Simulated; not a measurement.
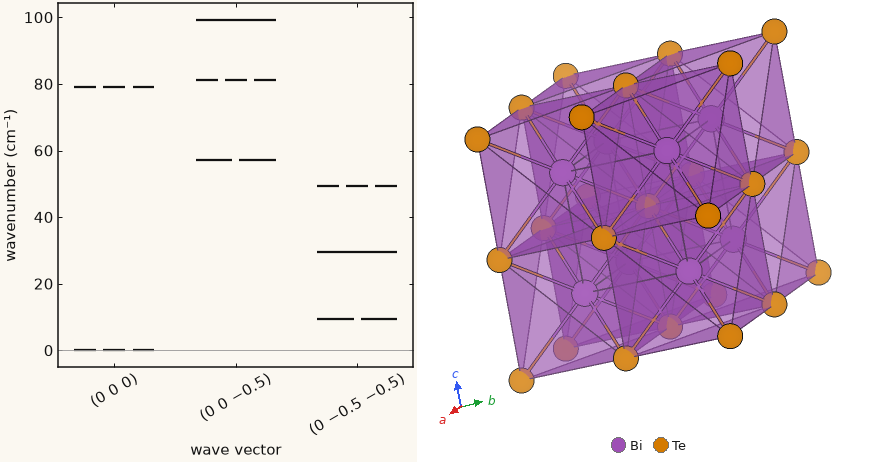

The picture above shows the phonon frequencies at several wave vectors (in fractions of the reciprocal vectors of the given cell) for BiTe, space group Fm-3m (No. 225). Imaginary frequencies are drawn as negative. The cell is drawn beside the plot.

Structure:
```xyz
2
Lattice="0.0000 3.2764 3.2764 3.2764 0.0000 3.2764 3.2764 3.2764 0.0000" Properties=species:S:1:pos:R:3 pbc="T T T"
Bi    0.0000    0.0000    0.0000
Te    3.2764    3.2764    3.2764
```

Method: harmonic phonon frequencies at the irreducible points of a q mesh with atoms at rest in the given cell, q in fractions of the reciprocal cell vectors, no long-range term at q = 0, imaginary frequencies are negative, the first points where there are many; plane waves with PAW datasets. Level: PBE, no spin polarisation.

wave cutoff 420 eV; k mesh 12×12×12; occupations Fermi–Dirac; smearing width 0.15 eV; volume relative to the relaxed cell 1.02; phonon method linear response; q mesh 2×2×2.

### Are there unstable modes?

No frequency is imaginary, so the structure is stable to these displacements at the wave vectors computed.

### Where does the highest mode lie?

The highest mode among the wave vectors computed lies at 99.2 cm⁻¹, at (0 0 −0.5).

Keep in mind: levels loosely converged; metal sensitive to the k mesh.

The PBE phonon run behind this took 4.9 min of wall time on 2 threads of Intel Xeon at 2.5 GHz (Skylake/Cascade Lake), with a peak memory of 1.9 GiB. Launch command: `dft run input.yaml --threads 2 --pin off --max-ram 6144MiB --backend cpu --events-out ev --progress --plain --runs-dir out`. The host was shared with other jobs. The program was a development build.
